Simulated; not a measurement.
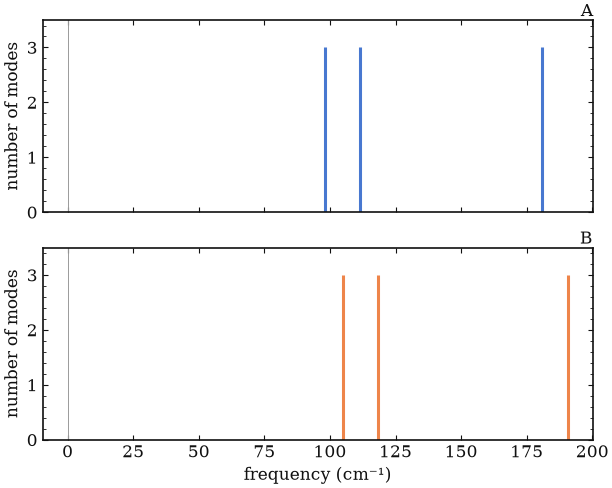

The figure compares two calculations of the zone-centre optical phonon frequencies (the three acoustic modes are left out). The first is for InPt₃, space group Pm-3m (No. 221).

Starting cell:
```yaml
crystal:
  lattice:
    - [3.96637, 0.00000, 0.00000]
    - [0.00000, 3.96637, 0.00000]
    - [0.00000, 0.00000, 3.96637]
  atoms:
    - { symbol: In, position: [0.00000, 0.00000, 0.00000] }
    - { symbol: Pt, position: [0.50000, 0.50000, 0.00000] }
    - { symbol: Pt, position: [0.00000, 0.50000, 0.50000] }
    - { symbol: Pt, position: [0.50000, 0.00000, 0.50000] }
```

How it was computed, with an electronic-structure code: harmonic phonon frequencies at the zone centre with atoms at rest in the given cell, without the long-range term of polar modes, the three translations left out, imaginary frequencies are negative; plane waves with PAW datasets, Γ-centred k mesh. Level: LDA, no spin polarisation.

| setting | value |
| --- | --- |
| wave cutoff | 420 eV |
| k mesh | 10×10×10 |
| occupations | Fermi–Dirac |
| smearing width | 0.15 eV |
| pressure | 0 GPa |
| phonon method | linear response |

In the second, the cell is expanded by 2.0 % in volume, to 15.91 Å³/atom.

Question: Which of A and B is the second calculation, and what did the change do?

Answer: A. The highest mode falls from 190.7 to 180.7 cm⁻¹ (−5.2 %) and the lowest optical mode falls from 104.8 to 98.3 cm⁻¹ (−6.2 %). The shift of the highest mode amounts to a Grüneisen parameter of 2.72.

For both, limits of the calculation: metal sensitive to the k mesh.

Cost: of two timed runs behind this (LDA phonon), the shorter needed 2.1 min of wall time and the longer 2.2 min, on one thread of Intel Xeon Platinum 8375C (Ice Lake). Launch command: `dft run input.yaml --threads 1 --pin off --max-ram 3072MiB --backend cpu --events-out ev --progress --plain --runs-dir out`. The hosts were shared with other jobs. The program was a development build.
